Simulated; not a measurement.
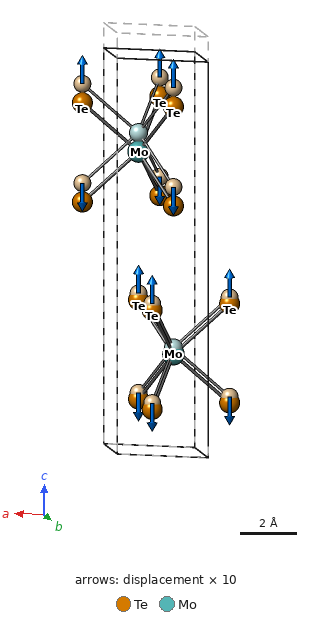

A crystal of Te2Mo (set up in P6_3/mmc), drawn pale, and a changed version of it, drawn solid. The blue arrows show how the atoms are displaced (without the part that the change of the cell carries along), magnified 10 times. Style: ball-and-stick. Shown: the cell of the calculation, from a free direction.

Method: DFT PBE, scalar-relativistic, plane waves, PAW. Set-up: plane-wave cutoff 420 eV; k-point mesh 12 × 12 × 2; occupations gaussian; smearing width 0.02 eV; no spin polarisation.

Describe the change and its computed effect.

Strain along c alone, −6.0 %, is applied. The other axes are held and the atoms relaxed. The drawn cell changes as follows: a = b unchanged at 3.557 Å, c 15.332 → 14.412 Å (−6.0 %); the volume changes by −6.0 %. The largest moves relative to the cell, 0.11 Å, are those of Te atoms. Mo stays in place. The space group stays P6_3/mmc (No. 194). The energy rises by 3.1 meV per atom. The pressure goes from 0.0 to 0.4 GPa. The principal stresses (compression positive) are 0.8 GPa along c and 0.2 GPa across it. The gap on the k-mesh: 1.02 eV before, 0.88 eV after.

Limits of the set-up: layers or molecules are held without a dispersion correction, so any spacing between them is unreliable.

Wall-clock times with 6 atoms in the input, where recorded: PBE single point, 12 s; PBE relaxation, 58 s. They ran on one thread of Intel Xeon Platinum 8375C (Ice Lake). Launch command: `dft run input.yaml --threads 1 --pin off --max-ram 2560MiB --backend cpu --events-out ev --progress --plain --runs-dir out`. This isn't a like-for-like benchmark. The hosts were shared, so the times are rough. The program was a development build.
